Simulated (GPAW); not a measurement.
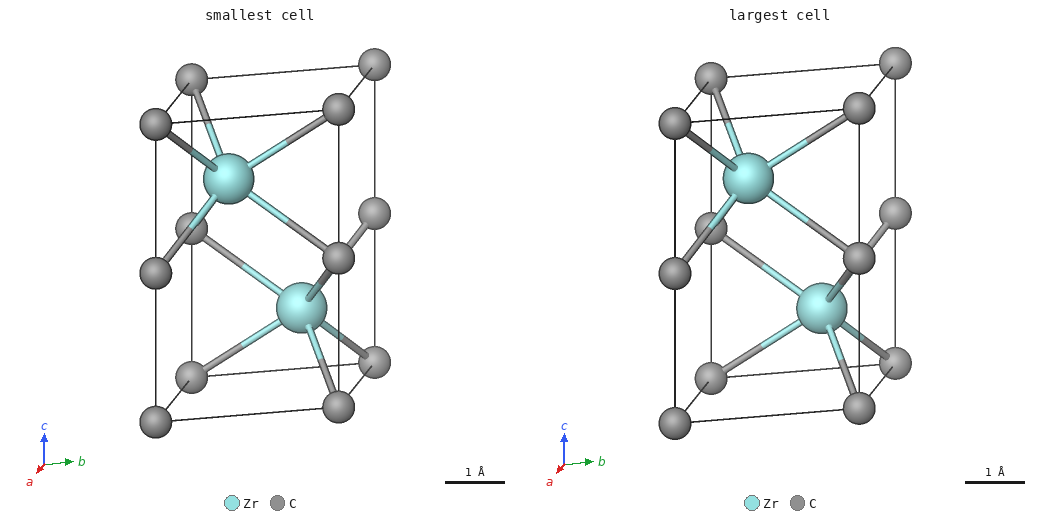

ZrC, anti-NiAs type, space group P6₃/mmc (No. 194), relaxed (cell and atoms, zero pressure) with five choices of dispersion term on top of PBEsol; the smallest and the largest of the relaxed conventional cells are drawn to one scale (sticks follow a distance rule). The start was a structure listed in the Materials Project. It needn't be the stable form of this composition.

Alike in all runs: GPAW 26.7.0; functional PBEsol; potentials PAW data sets generated in the run's folder for this functional; cutoff 800 eV; k mesh 6 × 6 × 4 on the run's cell of 4 atoms; occupations fermi-dirac, width 0.05 eV; no spin polarisation; no spin-orbit coupling. All runs are metallic.

```tsv
level	volume (Å³/atom)	a (Å)	c (Å)
D3	12.47	3.318	5.232
D4	12.56	3.322	5.254
D3(BJ)	12.39	3.308	5.227
D3(BJ)-ATM	?	?	?
none	12.66	3.332	5.267
```

Q: What does D3(BJ)-ATM give?

A: Volume 12.44 Å³/atom; a 3.313 Å; c 5.234 Å. That is between D3(BJ) and D3 in volume.

Q: Order the levels by the relaxed volume, smallest first.

A: D3(BJ) (12.39 Å³/atom), D3(BJ)-ATM (12.44 Å³/atom), D3 (12.47 Å³/atom), D4 (12.56 Å³/atom), none (12.66 Å³/atom). Rows within a few tenths of a per cent can't be told apart.

Caveat: the grids may change between steps; pairwise dispersion terms can overbind metals strongly.

Time and hardware: 5 timed runs behind this (inputs of 4 atoms) needed 2 to 4.3 min of wall time each (median 2.1 min), on one thread of Intel Xeon 6975P-C (Granite Rapids). Among them: PBEsol+D3 cell relaxation, 2 min; PBEsol+D3(BJ) cell relaxation, 2 min; PBEsol cell relaxation, 2.2 min; PBEsol+D4 cell relaxation, 4.3 min. This isn't a like-for-like benchmark. The hosts were shared with other jobs, which can slow a run.
